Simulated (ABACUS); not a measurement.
System: zincblende InP, space group F-43m, 2 atoms in the primitive cell. The cell is scaled uniformly. Level of theory: LDA, GBRV ultrasoft 1.5 LDA, no spin polarisation, no spin-orbit coupling, 6×6×6 k mesh, 544 eV cutoff, Fermi-Dirac smearing of 0.05 eV; code ABACUS.

At a = 5.900 Å the lowest conduction levels at the points plotted lie 0.35 eV (Γ), 1.24 eV (L) and 1.63 eV (X) above the valence top at Γ.

How does each level move from a = 5.741 Å to a = 5.976 Å?

Γ falls by 0.64 eV, L falls by 0.28 eV and X rises by 0.19 eV. Straight lines against ln V have slopes of −5.3 eV at Γ, −2.4 eV at L and +1.6 eV at X. The lowest is the one at Γ, over the whole range, so among these points the gap stays direct.

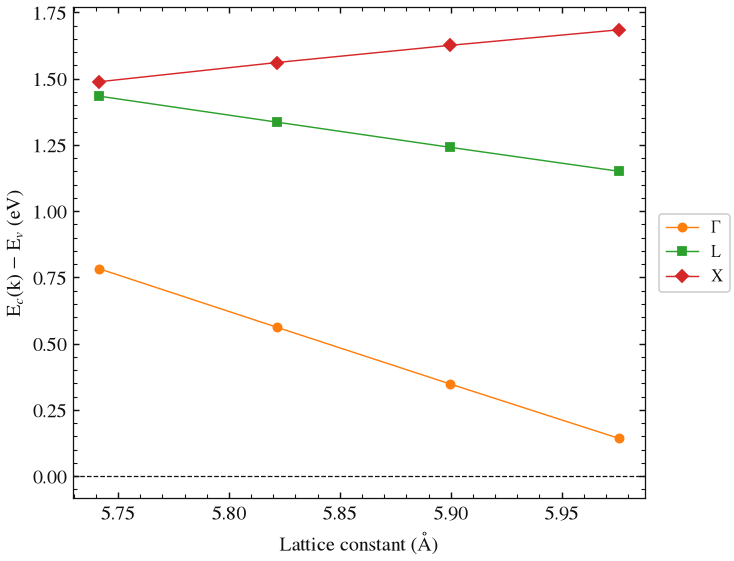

Lowest conduction level at each named k point, counted from the valence-band top at Γ.

| cell | Γ (eV) | L (eV) | X (eV) | pressure (GPa) |
| --- | --- | --- | --- | --- |
| a = 5.741 Å | 0.78 | 1.43 | 1.49 | 2.8 |
| a = 5.822 Å | 0.56 | 1.34 | 1.56 | −0.5 |
| a = 5.900 Å | 0.35 | 1.24 | 1.63 | −3.1 |
| a = 5.976 Å | 0.14 | 1.15 | 1.68 | −5.1 |

Spin-orbit coupling is left out, which matters for In. LDA, GGA and most meta-GGA functionals understate gaps.

Timing: 4 timed runs behind this (LDA equation of state; inputs of 2 atoms) took 11 to 15 s of wall time each, on 4 MPI ranks of Intel Xeon 6975P-C (Granite Rapids). Launch command: `OMP_NUM_THREADS=1 mpirun -np 4 abacus > log`. The hosts were shared, so the times are rough.
